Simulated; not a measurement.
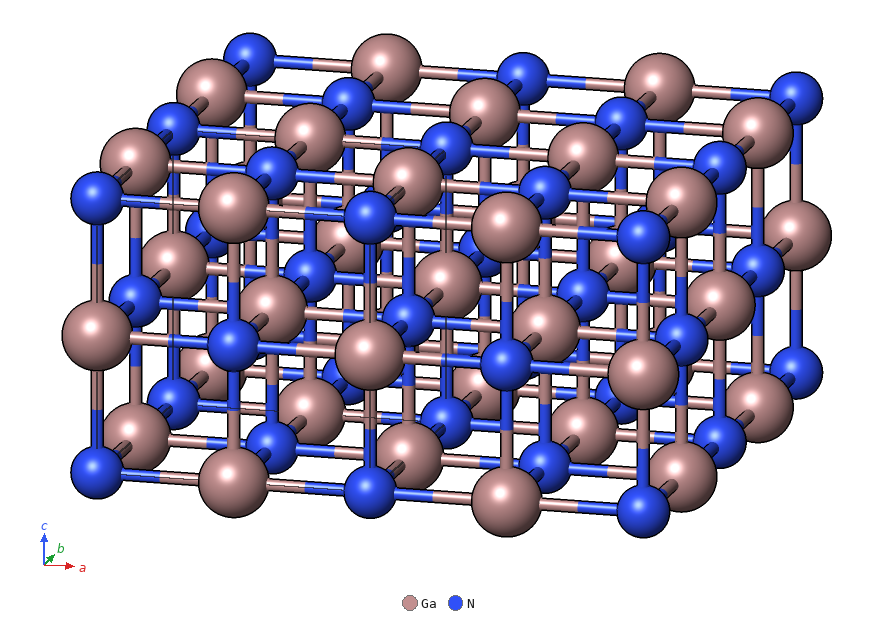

Crystal structure, ball-and-stick style, seen slightly off an axis. Shown are 2×2×1 repeats of the conventional unit cell, one of them outlined in solid lines.

GaN, space group Fm-3m (No. 225), a = 4.22 Å, b = 4.22 Å, c = 4.22 Å, α = 90.00°, β = 90.00°, γ = 90.00°.

The calculation used an electronic-structure code, DFT, PBEsol, plane waves, PAW, with 420 eV cutoff, k-points about 0.32 Å⁻¹ apart, no spin polarisation.

Classify it as metallic or gapped, with the value.

Answer. A semiconductor at this level, with a gap of 0.57 eV, indirect; the smallest direct gap is 2.80 eV.

What is the optical dielectric constant?

Answer. ε∞ averages 8.2.

The starting point was a structure as deposited in the Crystallography Open Database. Earlier steps of the study may have refined or changed the cell and positions. It went into a calculation with the program.

Run time: the PBEsol phonon run behind this took 19 s of wall time on 2 threads of Arm Neoverse V1. Command: `dft run input.yaml --threads 2 --pin off --max-ram 2211MiB --backend cpu --events-out ev --progress --plain --runs-dir out`. The host was shared, and the program was a development build.
